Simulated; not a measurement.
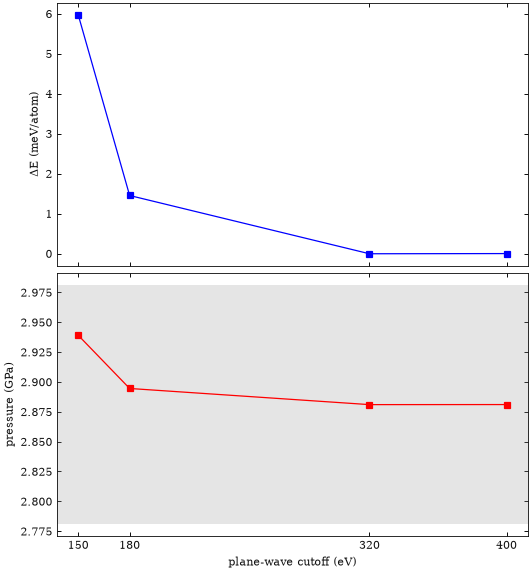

Scan of the plane-wave cutoff (density cutoff scaled with it).
The run: Cd (P6_3/mmc, 2 atoms in the cell), by DFT, PBE, all-electron LAPW, scalar-relativistic; 16×16×7 k-mesh, Fermi–Dirac smearing of 0.05 eV.
ΔE is the free energy less its value at the largest setting, 400 eV.
Dashed lines or grey bands mark the tolerance: 0.1 GPa.
The pressure holds the program's Pulay correction for the finite basis; without it, low cutoffs would be much further off.

Question: From which setting is the free energy converged to 1 meV/atom?

Answer: The free energy is within 1 meV/atom of the largest setting's value from 320 eV on. It is off by +6 meV/atom at 150 eV and +1.5 meV/atom at 180 eV. The smaller bases give higher energies, which fall towards the limit as the basis grows.

Question: And the pressure, to 0.1 GPa?

Answer: The pressure is within 0.1 GPa of the largest setting's value at every setting shown, 150 eV included. The largest deviation is 0.06 GPa.

Run times: 4 timed runs behind this (inputs of 2 atoms) took 16 to 53 s of wall time each, on one thread of Arm Neoverse V1. Launch command: `dft run input.yaml --threads 1 --pin off --max-ram 2048MiB --backend cpu --events-out ev --progress --plain --runs-dir out`. The hosts were shared, so the times are rough. The program was a development build.
